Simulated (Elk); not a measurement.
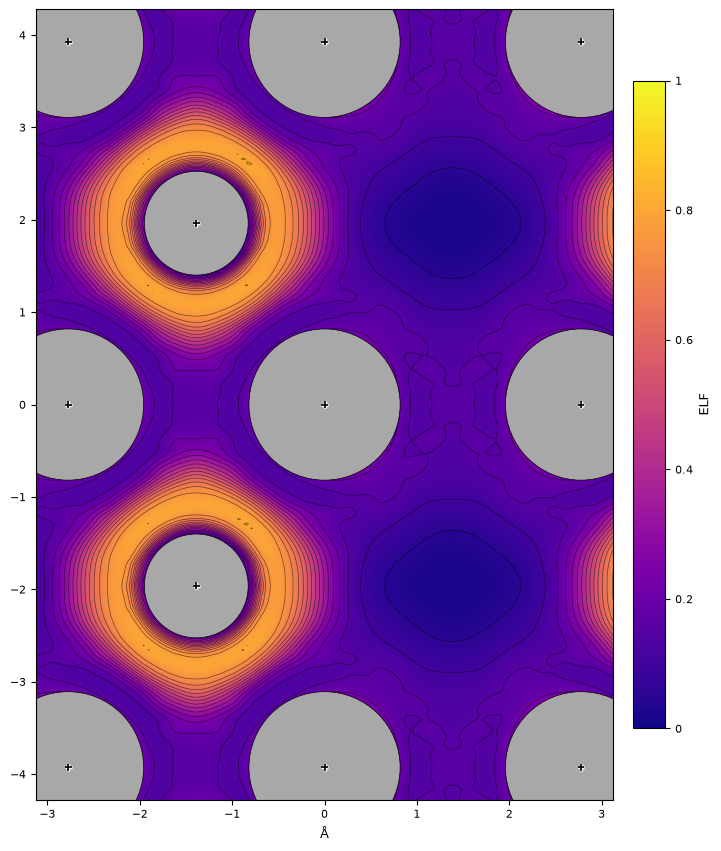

The ELF on a plane through atoms (crosses mark nuclei in the plane; grey discs cover the cores).

Theory: Elk 11.2.3 (patched build), Kohn-Sham DFT of a periodic cell, PBE, APW+lo with extra local orbitals.

Candidates:
A. LaTe, a = 6.44 Å, b = 6.44 Å, c = 6.44 Å, α = 90.00°, β = 90.00°, γ = 90.00°. Space group Fm-3m.
B. Ta2N, a = 3.11 Å, b = 3.11 Å, c = 4.87 Å, α = 90.00°, β = 90.00°, γ = 120.00°. Space group P-3m1; a structure from a database of computed crystals, not necessarily the ambient phase.
C. Cu2S, a = 5.55 Å, b = 5.55 Å, c = 5.55 Å, α = 90.00°, β = 90.00°, γ = 90.00°. Space group Fm-3m; a structure from a database of computed crystals, not necessarily the ambient phase.

Question: Which candidate gave the map?

Answer: Candidate C: Cu2S on the (110) plane of the conventional cell, which holds Cu and S. Cu–S (2.40 Å): the ELF peaks at about 0.80 in the valence shell of S, 0.9 Å from its nucleus, and is about 0.35 at the midpoint.

Time and hardware: 3 timed runs behind this (PBE single point; inputs of 2 to 3 atoms) took 24 s to 2 min of wall time each, on 4 threads of Arm Neoverse N1 or Arm Neoverse V1. Launch command: `OMP_NUM_THREADS=4 elk`. The hosts were shared with other jobs, which can slow a run.
